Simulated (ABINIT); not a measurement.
**Single-point calculation, with input and output: MgO**

- system: MgO (Fm-3m, 2 atoms in the cell)
- method: Kohn-Sham DFT of a periodic cell, PBEsol, JTH PAW PBE v2.0, no spin polarisation (ABINIT 10.8.3)

The structure derives from a Materials Project entry.

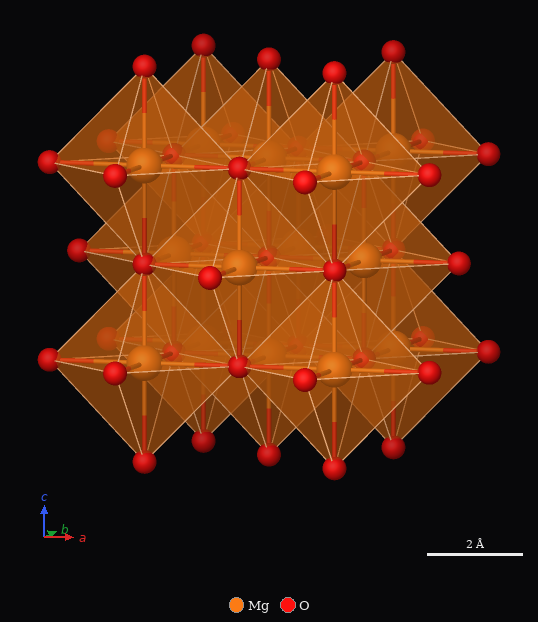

The input geometry (polyhedral view of the cell 4 times as large as that of the calculation, set on its symmetry axes, seen slightly off an axis; polyhedra are completed across the faces of the cell).

## Results in brief

```tsv
quantity	value
outcome	converged
space group (tolerance 0.01 Å)	Fm-3m (225)
electrons treated	16
free energy	−2167.6244 eV
Fermi energy	8.496 eV
gap on the k-point mesh	4.75 eV
pressure	2.69 GPa
largest force (length of the vector)	under 0.001 eV/Å
hardware	1 thread of Arm Neoverse V1, 24 GiB of memory available, shared host
wall time	9.3 s
peak memory	0.11 GiB
```

## Remarks

The k-point mesh is coarse for a cell of this size, so the results may not be converged.

## Input
```
# Pseudopotentials
pp_dirpath "./"
pseudos "Mg.GGA_PBE-JTH.xml, O.GGA_PBE-JTH.xml"

# Structure
acell 3*1.0 Angstrom
rprim
     0.0000000000     2.0970013927     2.0970013927
     2.0970013927     0.0000000000     2.0970013927
     2.0970013927     2.0970013927     0.0000000000
ntypat 2
znucl 12 8
natom 2
typat 1 2
xcart
     0.0000000000     0.0000000000     0.0000000000
     2.0970013927     2.0970013927     2.0970013927 Angstrom

# Plane-wave basis
ecut 23.0
pawecutdg 45.0

# k points
kptopt 1
ngkpt 4 4 4
nshiftk 1
shiftk 0.0 0.0 0.0

# Exchange and correlation
ixc -116133

# Bands and occupations
nband 12
occopt 3
tsmear 0.05 eV

# SCF cycle
nstep 100
tolvrs 1.0e-9

# Output
iomode 3
prtwf 0
prtden 0
prteig 0
prtebands 0
enunit 2
prtvol 2
```

Launched with:
```bash
abinit run.abi > log 2>&1
```

## The program's output
```
.Version 10.8.3 of ABINIT
 Symmetries : space group Fm -3 m (#225); Bravais cF (face-center cubic)
================================================================================
 Values of the parameters that define the memory need of the present run
     intxc =       0    ionmov =       0      iscf =      17    lmnmax =       8
     lnmax =       4     mgfft =      27  mpssoang =       2    mqgrid =    3001
     natom =       2  nloc_mem =       2    nspden =       1   nspinor =       1
    nsppol =       1      nsym =      48    n1xccc =       1    ntypat =       2
    occopt =       3   xclevel =       2
       mpw =         660          nfft =       19683          nkpt =           8
 PAW method is used; the additional fine FFT grid is defined by:
   mgfftf=        36    nfftf =     46656
================================================================================
================================================================================

--------------------------------------------------------------------------------
------------- Echo of variables that govern the present computation ------------
--------------------------------------------------------------------------------
 -outvars: echo values of preprocessed input variables --------
            acell      1.8897261259E+00  1.8897261259E+00  1.8897261259E+00 Bohr
              amu      2.43050000E+01  1.59994000E+01
             ecut      2.30000000E+01 Hartree
           enunit           2
              ixc     -116133
         kptrlatt        4    0    0      0    4    0      0    0    4
          kptrlen      2.24167462E+01
            natom           2
            nband          12
            ngfft          27      27      27
          ngfftdg          36      36      36
             nkpt           8
            nstep         100
             nsym          48
           ntypat           2
           occopt           3
        pawecutdg      4.50000000E+01 Hartree
         pawxcdev           0
           prtden           0
        prtebands           0
           prteig           0
           prtvol           2
            prtwf           0
            rprim      0.0000000000E+00  2.0970013927E+00  2.0970013927E+00
                       2.0970013927E+00  0.0000000000E+00  2.0970013927E+00
                       2.0970013927E+00  2.0970013927E+00  0.0000000000E+00
          spgroup         225
           tolvrs      1.00000000E-09
           tsmear      1.83746611E-03 Hartree
            typat      1  2
           useylm           1
           xangst      0.0000000000E+00  0.0000000000E+00  0.0000000000E+00
                       2.0970013927E+00  2.0970013927E+00  2.0970013927E+00
            xcart      0.0000000000E+00  0.0000000000E+00  0.0000000000E+00
                       3.9627583179E+00  3.9627583179E+00  3.9627583179E+00
             xred      0.0000000000E+00  0.0000000000E+00  0.0000000000E+00
                       5.0000000000E-01  5.0000000000E-01  5.0000000000E-01
            znucl       12.00000    8.00000

================================================================================

 chkinp: Checking input parameters for consistency.

================================================================================
== DATASET  1 ==================================================================

--- !DatasetInfo
iteration_state: {dtset: 1, }
dimensions: {natom: 2, nkpt: 8, mband: 12, nsppol: 1, nspinor: 1, nspden: 1, mpw: 660, }
cutoff_energies: {ecut:  23.0, pawecutdg:  45.0, }
electrons: {nelect:   1.60000000E+01, charge:   0.00000000E+00, occopt:   3.00000000E+00, tsmear:   1.83746611E-03, }
meta: {optdriver: 0, ionmov: 0, optcell: 0, iscf: 17, paral_kgb: 0, }
...

 Real(R)+Recip(G) space primitive vectors, cartesian coordinates (Bohr,Bohr^-1):
 R(1)=  0.0000000  3.9627583  3.9627583  G(1)= -0.1261747  0.1261747  0.1261747
 R(2)=  3.9627583  0.0000000  3.9627583  G(2)=  0.1261747 -0.1261747  0.1261747
 R(3)=  3.9627583  3.9627583  0.0000000  G(3)=  0.1261747  0.1261747 -0.1261747
 Unit cell volume ucvol=  1.2445798E+02 bohr^3
 Angles (23,13,12)=  6.00000000E+01  6.00000000E+01  6.00000000E+01 degrees

 Coarse grid specifications (used for wave-functions):

 getcut: wavevector=  0.0000  0.0000  0.0000  ngfft=  27  27  27
         ecut(hartree)=     23.000   => boxcut(ratio)=   2.15215

 Fine grid specifications (used for densities):

 getcut: wavevector=  0.0000  0.0000  0.0000  ngfft=  36  36  36
         ecut(hartree)=     45.000   => boxcut(ratio)=   2.12725

--- Pseudopotential description ------------------------------------------------
- pspini: atom type   1  psp file is ./Mg.GGA_PBE-JTH.xml
 Pseudopotential format is: paw10
 basis_size (lnmax)=  4 (lmn_size=  8), orbitals=   0   0   1   1
 Spheres core radius: rc_sph= 1.90157919
 Shapefunction is SIN type: shapef(r)=[sin(pi*r/rshp)/(pi*r/rshp)]**2
 Radius for shape functions =  1.70710089
 Compensation charge density is not taken into account in XC energy/potential

- pspini: atom type   2  psp file is ./O.GGA_PBE-JTH.xml
 Pseudopotential format is: paw10
 basis_size (lnmax)=  4 (lmn_size=  8), orbitals=   0   0   1   1
 Spheres core radius: rc_sph= 1.41465230
 Shapefunction is SIN type: shapef(r)=[sin(pi*r/rshp)/(pi*r/rshp)]**2
 Radius for shape functions =  1.20231231
 Compensation charge density is not taken into account in XC energy/potential

   2.59069307E+02                                ecore*ucvol(ha*bohr**3)
--------------------------------------------------------------------------------

================================================================================

--- !BeginCycle
iteration_state: {dtset: 1, }
solver: {iscf: 17, nstep: 100, nline: 4, wfoptalg: 10, }
tolerances: {tolvrs: 1.00E-09, }
...

     iter   Etot(hartree)      deltaE(h)  residm     nres2
 ETOT  1  -78.027879761009    -7.803E+01 1.035E+01 1.158E+01
 ETOT  2  -79.671968578273    -1.644E+00 2.356E-02 3.027E+00
 ETOT  3  -79.659396859022     1.257E-02 8.295E-03 6.874E-01
 ETOT  4  -79.658683816239     7.130E-04 8.267E-04 3.522E-02
 ETOT  5  -79.658727522579    -4.371E-05 7.758E-05 3.777E-03
 ETOT  6  -79.658729910243    -2.388E-06 1.391E-05 7.032E-04
 ETOT  7  -79.658726804741     3.106E-06 5.357E-06 2.923E-05
 ETOT  8  -79.658726692864     1.119E-07 4.698E-07 3.076E-06
 ETOT  9  -79.658726703718    -1.085E-08 2.630E-08 7.238E-07
 ETOT 10  -79.658726702112     1.606E-09 1.870E-08 1.661E-07
 ETOT 11  -79.658726701933     1.789E-10 1.753E-10 2.997E-08
 ETOT 12  -79.658726701903     2.953E-11 1.300E-10 1.966E-09
 ETOT 13  -79.658726701903     4.263E-13 4.937E-12 1.195E-10

 At SCF step   13       nres2   =  1.19E-10 < tolvrs=  1.00E-09 =>converged.

 Cartesian components of stress tensor (hartree/bohr^3)
  sigma(1 1)= -9.14343261E-05  sigma(3 2)=  0.00000000E+00
  sigma(2 2)= -9.14343261E-05  sigma(3 1)=  0.00000000E+00
  sigma(3 3)= -9.14343261E-05  sigma(2 1)=  0.00000000E+00

--- !ResultsGS
iteration_state: {dtset: 1, }
comment   : Summary of ground state results
lattice_vectors:
- [  0.0000000,   3.9627583,   3.9627583, ]
- [  3.9627583,   0.0000000,   3.9627583, ]
- [  3.9627583,   3.9627583,   0.0000000, ]
lattice_lengths: [   5.60419,    5.60419,    5.60419, ]
lattice_angles: [ 60.000,  60.000,  60.000, ] # degrees, (23, 13, 12)
lattice_volume:   1.2445798E+02
convergence: {deltae:  4.263E-13, res2:  1.195E-10, residm:  4.937E-12, diffor: null, }
etotal    :  -7.96587267E+01
entropy   :   0.00000000E+00
fermie    :   3.12205158E-01
cartesian_stress_tensor: # hartree/bohr^3
- [ -9.14343261E-05,   0.00000000E+00,   0.00000000E+00, ]
- [  0.00000000E+00,  -9.14343261E-05,   0.00000000E+00, ]
- [  0.00000000E+00,   0.00000000E+00,  -9.14343261E-05, ]
pressure_GPa:   2.6901E+00
xred      :
- [  0.0000E+00,   0.0000E+00,   0.0000E+00, Mg]
- [  5.0000E-01,   5.0000E-01,   5.0000E-01,  O]
cartesian_forces: # hartree/bohr
- [ -0.00000000E+00,  -0.00000000E+00,  -0.00000000E+00, ]
- [ -0.00000000E+00,  -0.00000000E+00,  -0.00000000E+00, ]
force_length_stats: {min:   0.00000000E+00, max:   0.00000000E+00, mean:   0.00000000E+00, }
...

 Integrated electronic density in atomic spheres:
 ------------------------------------------------
 Atom  Sphere_radius  Integrated_density
    1        1.90158          8.30391053
    2        1.41465          4.58274593

================================================================================

 ----iterations are completed or convergence reached----

 Mean square residual over all n,k,spin=   69.069E-15; max=  49.366E-13
   0.0000  0.0000  0.0000    1  2.37894E-14 kpt; spin; max resid(k); each band:
  2.23E-15 9.39E-16 9.37E-16 9.39E-16 2.38E-14 2.96E-15 2.94E-15 2.97E-15
  2.38E-14 1.56E-17 5.88E-17 5.98E-18
   0.2500  0.0000  0.0000    1  3.99240E-14 kpt; spin; max resid(k); each band:
  2.06E-15 2.61E-15 2.12E-15 2.12E-15 2.05E-14 2.79E-14 1.91E-15 1.91E-15
  3.99E-14 3.46E-14 2.01E-14 2.05E-14
   0.5000  0.0000  0.0000    1  6.01364E-14 kpt; spin; max resid(k); each band:
  1.98E-15 4.64E-15 6.41E-15 6.38E-15 1.21E-14 4.85E-14 3.83E-16 3.83E-16
  4.24E-14 3.86E-14 6.01E-14 4.82E-14
   0.2500  0.2500  0.0000    1  3.68581E-14 kpt; spin; max resid(k); each band:
  2.78E-15 5.93E-15 3.28E-15 1.16E-15 1.88E-14 2.28E-14 1.52E-14 3.77E-15
  3.32E-14 2.27E-17 3.68E-14 3.69E-14
   0.5000  0.2500  0.0000    1  4.93663E-12 kpt; spin; max resid(k); each band:
  3.37E-15 4.19E-15 2.69E-15 7.23E-15 9.17E-15 3.69E-14 2.41E-14 1.32E-14
  3.65E-14 4.67E-14 4.49E-14 4.94E-12
  -0.2500  0.2500  0.0000    1  7.24666E-14 kpt; spin; max resid(k); each band:
  3.09E-15 4.97E-15 2.42E-15 8.18E-15 1.46E-14 2.90E-14 3.07E-14 7.92E-15
  4.78E-14 3.91E-14 3.46E-14 7.25E-14
   0.5000  0.5000  0.0000    1  5.40947E-14 kpt; spin; max resid(k); each band:
  3.54E-15 5.30E-15 6.59E-15 3.51E-15 5.92E-15 5.41E-14 2.33E-14 1.31E-14
  1.21E-17 1.53E-14 4.44E-14 4.82E-14
  -0.2500  0.5000  0.2500    1  3.81700E-14 kpt; spin; max resid(k); each band:
  3.72E-15 3.03E-15 3.03E-15 6.24E-15 1.23E-14 3.82E-14 3.81E-14 1.74E-14
  3.72E-14 3.77E-14 2.56E-14 3.57E-14
 reduced coordinates (array xred) for    2 atoms
       0.000000000000      0.000000000000      0.000000000000
       0.500000000000      0.500000000000      0.500000000000
 rms dE/dt=  0.0000E+00; max dE/dt=  0.0000E+00; dE/dt below (all hartree)
    1       0.000000000000      0.000000000000      0.000000000000
    2       0.000000000000      0.000000000000      0.000000000000

 cartesian coordinates (angstrom) at end:
    1      0.00000000000000     0.00000000000000     0.00000000000000
    2      2.09700139270000     2.09700139270000     2.09700139270000

 cartesian forces (hartree/bohr) at end:
    1     -0.00000000000000    -0.00000000000000    -0.00000000000000
    2     -0.00000000000000    -0.00000000000000    -0.00000000000000
 frms,max,avg= 0.0000000E+00 0.0000000E+00   0.000E+00  0.000E+00  0.000E+00 h/b

 cartesian forces (eV/Angstrom) at end:
    1     -0.00000000000000    -0.00000000000000    -0.00000000000000
    2     -0.00000000000000    -0.00000000000000    -0.00000000000000
 frms,max,avg= 0.0000000E+00 0.0000000E+00   0.000E+00  0.000E+00  0.000E+00 e/A
 length scales=  1.889726125908  1.889726125908  1.889726125908 bohr
              =  1.000000000000  1.000000000000  1.000000000000 angstroms
 Fermi (or HOMO) energy (hartree) =   0.31221   Average Vxc (hartree)=  -0.40749
 Eigenvalues (hartree) for nkpt=   8  k points:
 kpt#   1, nband= 12, wtk=  0.01563, kpt=  0.0000  0.0000  0.0000 (reduced coord)
  -2.43447   -1.21856   -1.21856   -1.21856   -0.43167    0.20265    0.20265    0.20265
   0.37721    0.77882    0.77882    0.77882
      occupation numbers for kpt#   1
   2.00000    2.00000    2.00000    2.00000    2.00000    2.00000    2.00000    2.00000
   0.00000    0.00000    0.00000    0.00000
 kpt#   2, nband= 12, wtk=  0.12500, kpt=  0.2500  0.0000  0.0000 (reduced coord)
  -2.43429   -1.22032   -1.21874   -1.21874   -0.40850    0.10267    0.18962    0.18962
   0.46353    0.66135    0.81240    0.81240
      occupation numbers for kpt#   2
   2.00000    2.00000    2.00000    2.00000    2.00000    2.00000    2.00000    2.00000
   0.00000    0.00000    0.00000    0.00000
 kpt#   3, nband= 12, wtk=  0.06250, kpt=  0.5000  0.0000  0.0000 (reduced coord)
  -2.43411   -1.22206   -1.21892   -1.21892   -0.38096    0.02864    0.17769    0.17769
   0.48974    0.66773    0.80201    0.80201
      occupation numbers for kpt#   3
   2.00000    2.00000    2.00000    2.00000    2.00000    2.00000    2.00000    2.00000
   0.00000    0.00000    0.00000    0.00000
 kpt#   4, nband= 12, wtk=  0.09375, kpt=  0.2500  0.2500  0.0000 (reduced coord)
  -2.43423   -1.22014   -1.21914   -1.21914   -0.40252    0.10364    0.17491    0.17491
   0.50081    0.60618    0.77316    0.84418
      occupation numbers for kpt#   4
   2.00000    2.00000    2.00000    2.00000    2.00000    2.00000    2.00000    2.00000
   0.00000    0.00000    0.00000    0.00000
 kpt#   5, nband= 12, wtk=  0.37500, kpt=  0.5000  0.2500  0.0000 (reduced coord)
  -2.43406   -1.22132   -1.21979   -1.21932   -0.37730    0.05911    0.13028    0.16421
   0.55639    0.62751    0.69163    0.85310
      occupation numbers for kpt#   5
   2.00000    2.00000    2.00000    2.00000    2.00000    2.00000    2.00000    2.00000
   0.00000    0.00000    0.00000    0.00000
 kpt#   6, nband= 12, wtk=  0.18750, kpt= -0.2500  0.2500  0.0000 (reduced coord)
  -2.43412   -1.22102   -1.21988   -1.21892   -0.38435    0.07093    0.12724    0.17774
   0.55098    0.63274    0.72005    0.84871
      occupation numbers for kpt#   6
   2.00000    2.00000    2.00000    2.00000    2.00000    2.00000    2.00000    2.00000
   0.00000    0.00000    0.00000    0.00000
 kpt#   7, nband= 12, wtk=  0.04688, kpt=  0.5000  0.5000  0.0000 (reduced coord)
  -2.43400   -1.22151   -1.21972   -1.21972   -0.37285    0.04956    0.15207    0.15207
   0.53040    0.57030    0.68447    0.90365
      occupation numbers for kpt#   7
   2.00000    2.00000    2.00000    2.00000    2.00000    2.00000    2.00000    2.00000
   0.00000    0.00000    0.00000    0.00000
 kpt#   8, nband= 12, wtk=  0.09375, kpt= -0.2500  0.5000  0.2500 (reduced coord)
  -2.43400   -1.22062   -1.22062   -1.21981   -0.37027    0.09149    0.09149    0.13575
   0.62810    0.62810    0.65262    0.77483
      occupation numbers for kpt#   8
   2.00000    2.00000    2.00000    2.00000    2.00000    2.00000    2.00000    2.00000
   0.00000    0.00000    0.00000    0.00000
 Fermi (or HOMO) energy (eV) =   8.49554   Average Vxc (eV)= -11.08845
 Eigenvalues (   eV  ) for nkpt=   8  k points:
 kpt#   1, nband= 12, wtk=  0.01563, kpt=  0.0000  0.0000  0.0000 (reduced coord)
 -66.24539  -33.15883  -33.15883  -33.15883  -11.74633    5.51444    5.51444    5.51444
  10.26436   21.19270   21.19270   21.19270
 kpt#   2, nband= 12, wtk=  0.12500, kpt=  0.2500  0.0000  0.0000 (reduced coord)
 -66.24050  -33.20671  -33.16366  -33.16366  -11.11598    2.79380    5.15995    5.15995
  12.61318   17.99623   22.10642   22.10642
 kpt#   3, nband= 12, wtk=  0.06250, kpt=  0.5000  0.0000  0.0000 (reduced coord)
 -66.23563  -33.25393  -33.16848  -33.16848  -10.36632    0.77941    4.83532    4.83532
  13.32649   18.16995   21.82367   21.82367
 kpt#   4, nband= 12, wtk=  0.09375, kpt=  0.2500  0.2500  0.0000 (reduced coord)
 -66.23891  -33.20181  -33.17452  -33.17452  -10.95311    2.82029    4.75942    4.75942
  13.62769   16.49513   21.03886   22.97119
 kpt#   5, nband= 12, wtk=  0.37500, kpt=  0.5000  0.2500  0.0000 (reduced coord)
 -66.23407  -33.23378  -33.19220  -33.17941  -10.26678    1.60838    3.54513    4.46849
  15.14009   17.07530   18.82029   23.21394
 kpt#   6, nband= 12, wtk=  0.18750, kpt= -0.2500  0.2500  0.0000 (reduced coord)
 -66.23566  -33.22570  -33.19450  -33.16855  -10.45859    1.93007    3.46234    4.83648
  14.99304   17.21772   19.59360   23.09459
 kpt#   7, nband= 12, wtk=  0.04688, kpt=  0.5000  0.5000  0.0000 (reduced coord)
 -66.23247  -33.23909  -33.19034  -33.19034  -10.14587    1.34854    4.13797    4.13797
  14.43283   15.51855   18.62537   24.58956
 kpt#   8, nband= 12, wtk=  0.09375, kpt= -0.2500  0.5000  0.2500 (reduced coord)
 -66.23244  -33.21463  -33.21463  -33.19276  -10.07566    2.48954    2.48954    3.69391
  17.09153   17.09153   17.75879   21.08420
 Total charge density [el/Bohr^3]
)     Maximum=    2.2068E+00  at reduced coord.    0.0000    0.0000    0.0000
)Next maximum=    2.1560E+00  at reduced coord.    0.0000    0.0278    0.9722
)     Minimum=    1.0362E-02  at reduced coord.    0.2500    0.2500    0.2500
)Next minimum=    1.0362E-02  at reduced coord.    0.7500    0.7500    0.7500
   Integrated=    1.6000E+01

--- !EnergyTerms
iteration_state     : {dtset: 1, }
comment             : Components of total free energy in Hartree
kinetic             :  1.12798209432102E+01
hartree             :  1.44240356158804E+01
xc                  : -4.21560324904114E+00
Ewald energy        : -4.75873828125848E+01
psp_core            :  2.08158049545178E+00
local_psp           : -4.77020088227701E+01
PAW spherical_terms : -7.93917139726623E+00
internal            : -7.96587292271201E+01
'-kT*entropy'       :  1.25327081198538E-15
total_energy        : -7.96587292271201E+01
total_energy_eV     : -2.16762444886318E+03
...

--- !EnergyTermsDC
iteration_state     : {dtset: 1, }
comment             : '"Double-counting" decomposition of free energy'
band_energy         : -1.21863830519604E+01
Ewald energy        : -4.75873828125848E+01
psp_core            :  2.08158049545178E+00
xc_dc               : -1.31336109433001E+01
PAW spherical_terms : -8.83293038950942E+00
internal            : -7.96587267019030E+01
'-kT*entropy'       :  1.25327081198538E-15
total_energy_dc     : -7.96587267019030E+01
total_energy_dc_eV  : -2.16762438014852E+03
...

--- !EnergyTermsWithPAWCore
iteration_state     : {dtset: 1, }
comment             : 'Components of total free energy, including PAW core contributions'
Total energy        : -2.75044219264694E+02
Total energy DC     : -2.75044216739477E+02
Total energy (eV)   : -7.48433448513588E+03
Total energy DC (eV): -7.48433441642122E+03
...

 Cartesian components of stress tensor (hartree/bohr^3)
  sigma(1 1)= -9.14343261E-05  sigma(3 2)=  0.00000000E+00
  sigma(2 2)= -9.14343261E-05  sigma(3 1)=  0.00000000E+00
  sigma(3 3)= -9.14343261E-05  sigma(2 1)=  0.00000000E+00

-Cartesian components of stress tensor (GPa)         [Pressure=  2.6901E+00 GPa]
- sigma(1 1)= -2.69009075E+00  sigma(3 2)=  0.00000000E+00
- sigma(2 2)= -2.69009075E+00  sigma(3 1)=  0.00000000E+00
- sigma(3 3)= -2.69009075E+00  sigma(2 1)=  0.00000000E+00

== END DATASET(S) ==============================================================
================================================================================

 -outvars: echo values of variables after computation  --------
            acell      1.8897261259E+00  1.8897261259E+00  1.8897261259E+00 Bohr
           etotal     -7.9658726702E+01
            fcart     -0.0000000000E+00 -0.0000000000E+00 -0.0000000000E+00
                      -0.0000000000E+00 -0.0000000000E+00 -0.0000000000E+00
            rprim      0.0000000000E+00  2.0970013927E+00  2.0970013927E+00
                       2.0970013927E+00  0.0000000000E+00  2.0970013927E+00
                       2.0970013927E+00  2.0970013927E+00  0.0000000000E+00
           strten     -9.1434326078E-05 -9.1434326078E-05 -9.1434326078E-05
                       0.0000000000E+00  0.0000000000E+00  0.0000000000E+00
           xangst      0.0000000000E+00  0.0000000000E+00  0.0000000000E+00
                       2.0970013927E+00  2.0970013927E+00  2.0970013927E+00
             xred      0.0000000000E+00  0.0000000000E+00  0.0000000000E+00
                       5.0000000000E-01  5.0000000000E-01  5.0000000000E-01
 Calculation completed.
```
